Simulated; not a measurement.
# Ge: a failed or faulty run and its cure

System: Ge (1 atom in the cell).
Method of run 1: DFT, PBE, dispersion d3bj, plane waves, PAW.

The structure derives from a Materials Project entry. Text and figures count atoms from 1; the logs count them from 0 in places.

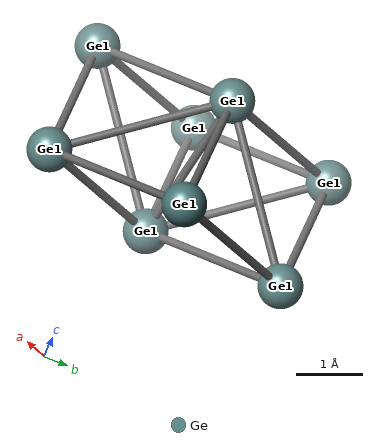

The structure as given in the input (ball-and-stick view of the reduced cell, seen at an oblique angle; atoms are numbered from 1 in the order of the input). Near neighbours in the crystal (not all of them lie inside the picture): Ge has 12 Ge at 2.92 to 2.95 Å.

**The input, run 1**
```yaml
crystal:
  lattice:
    - [0.0, 2.0668851171, 2.098360525]
    - [2.0668851171, 0.0, 2.098360525]
    - [2.0668851171, 2.0668851171, 0.0]
  atoms:
    - { symbol: ge, position: [0.0, 0.0, 0.0] }
basis:
  ecutwfc: 420
kpoints:
  mp_grid: { grid: [20, 20, 20] }
hamiltonian:
  xc: pbe
  dispersion: d3bj
scf:
  occupations: { method: gaussian, width: 0.15 }
  max_iter: 100
output:
  forces: true
  eigenvalues: true
  stress: true
```

Launched with:
```bash
dft run input.yaml --threads 1 --pin off --max-ram 1228MiB --backend cpu --events-out ev --progress --plain --runs-dir out
```

Hardware: 1 CPU thread, shared host.

**Output (run 1)**
```
Error: YAML parse error: error: line 7 column 17: `ge` is not an element symbol (H … Og, case-exact)
 --> <input>:7:17
  |
5 |     - [2.0668851171, 2.0668851171, 0.0]
6 |   atoms:
7 |     - { symbol: ge, position: [0.0, 0.0, 0.0] }
  |                 ^ `ge` is not an element symbol (H … Og, case-exact)
8 | basis:
9 |   ecutwfc: 420
  |
```

Question: What went wrong, and how is the input to be mended?

Answer: A setting was made wrong on purpose: an unknown element (`crystal.atoms[0].symbol`). The program refused the input: “YAML parse error: error: line 7 column 17: `ge` is not an element symbol (H … Og, case-exact) --> <input>:7:17 | 5 | - [2.0668851171, 2.0668851171, 0.0] 6 | atoms: 7 | - { symbol: ge, position: [0.0, 0.0, 0.0] } | ^ `ge` is not an element symbol (H … Og, case-exact) 8 | basis: 9 | ecutwfc: 420 |”

A run of the same system that converges differs from this input as follows (lines with − go, lines with + come):
```diff
-    - { symbol: ge, position: [0.0, 0.0, 0.0] }
+    - { symbol: Ge, position: [0.0, 0.0, 0.0] }
-  max_iter: 100
```

**Output, shortened to warnings, some set-up lines, iterations and results (run 2)**
```
Basis set: ecut = 420 eV, 339 PW (Γ), exchange–correlation on 40×40×40 points (8 copies of the dense FFT grid, shifted against one another)
Symmetry: 16 space group operations
k-points: 641 of 8000
Initial density: superposition of atomic densities (neutral atoms: chi_scale 0, normalization atom), corrected by the library's trained network
[...]
SCF iter   1: F=—  HF=-4294.992228 eV  |F-HF|=—  |Δ(HF+E_count)|=         —  Δρ=8.89e-4  dr2=9.05e-5  ethr=1.77e-3  ⟨swp⟩=5.0  Hψ=38002  notcnv=0
SCF iter   2: F=—  HF=-4294.992118 eV  |F-HF|=—  |Δ(HF+E_count)|=   1.10e-4  Δρ=4.69e-4  dr2=1.66e-5  ethr=6.47e-7  ⟨swp⟩=2.1  Hψ=16586  notcnv=0
SCF iter   3: F=—  HF=-4294.992137 eV  |F-HF|=—  |Δ(HF+E_count)|=   1.90e-5  Δρ=1.58e-4  dr2=2.15e-6  ethr=1.19e-7  ⟨swp⟩=2.7  Hψ=12455  notcnv=0
SCF iter   4: F=-4294.992140 eV  HF=-4294.992140 eV  |F-HF|=1.73e-8  |Δ(HF+E_count)|=   3.33e-6  Δρ=1.68e-5  dr2=2.10e-8  ethr=1.53e-8  ⟨swp⟩=3.0  Hψ=11441  notcnv=0
SCF iter   5: F=-4294.992140 eV  HF=-4294.992140 eV  |F-HF|=3.45e-10  |Δ(HF+E_count)|=   3.00e-8  Δρ=2.20e-6  dr2=2.75e-10  ethr=1.50e-10  ⟨swp⟩=2.0  Hψ=11402  notcnv=0
SCF iter   6: F=-4294.992140 eV  HF=-4294.992140 eV  |F-HF|=9.09e-13  |Δ(HF+E_count)|=  4.39e-10  Δρ=2.29e-7  dr2=3.90e-12  ethr=1.96e-12  ⟨swp⟩=1.4  Hψ=22398  notcnv=0
SCF 1 converged in 6 iterations: F = -4294.992140 eV  dr2 = 3.90e-12
SCF converged after 6 iterations
Free energy (F): -4294.992140 eV
Harris-Foulkes:  -4294.992140 eV  (|F-HF|=9.09e-13)
Internal energy: -4294.985969 eV  (E = F + TS)
E sigma→0 (E₀):  -4294.989055 eV
Entropy (-TS):   -0.006171 eV (-6.171 meV/atom)
Fermi energy:    11.980374 eV
--- Per-component energies (eV) ---
  E_band       = -102.302215
  E_kinetic    = 111.003058
  E_local      = -2085.234593  (includes V_loc(G=0)·N_el)
  E_nonlocal   = 415.106729
  E_hartree    = 913.886863
  E_xc         = -76.078746
  E_vxc        = -65.149772  (∫ρ·V_xc dr)
  E_paw        = -2016.014991  (= ΣΔE_a)
  E_vpaw       = -305.801783  (= ΣTr[D̂ρ^β])
  E_aug_tail   = 0.000353  (compensation charges beyond the density's cutoff)
  E_ewald      = -1557.285447
  E_disp       = -0.369195  (pairwise vdW)
  E_smearing   = -0.006171  (= −TS)
  E_closure    = 0.000000  (closes the sum)
  Σ components = -4294.992140   (vs F -4294.992140, Δ=0.00e0)
--- Forces (eV/Å), atoms counted from 1 ---
  atom   1  Ge    -0.00000000     0.00000000     0.00000000
  max |Σ_I F_I| component: 4.31e-32 eV/Å
--- Stress (GPa, compression-positive) ---
        3.078587      -0.000000       0.000000
       -0.000000       3.078587       0.000000
        0.000000       0.000000       3.310358
  P = ⅓ Tr σ = 3.1558 GPa (31.558 kbar)
```

**The two runs side by side**

| quantity | run 1 | run 2 |
| --- | --- | --- |
| outcome | refused | converged |
| free energy per atom (eV) | – | −4294.9921 |
| gap on the mesh (eV) | – | 0.00 |
| pressure (GPa) | – | 3.16 |
| volume per atom (Å³) | – | 17.93 |
| largest force (eV/Å) | – | 0.000 |
| SCF iterations | – | 6 |
| irreducible k-points | – | 641 |
| plane waves at Γ | – | 339 |
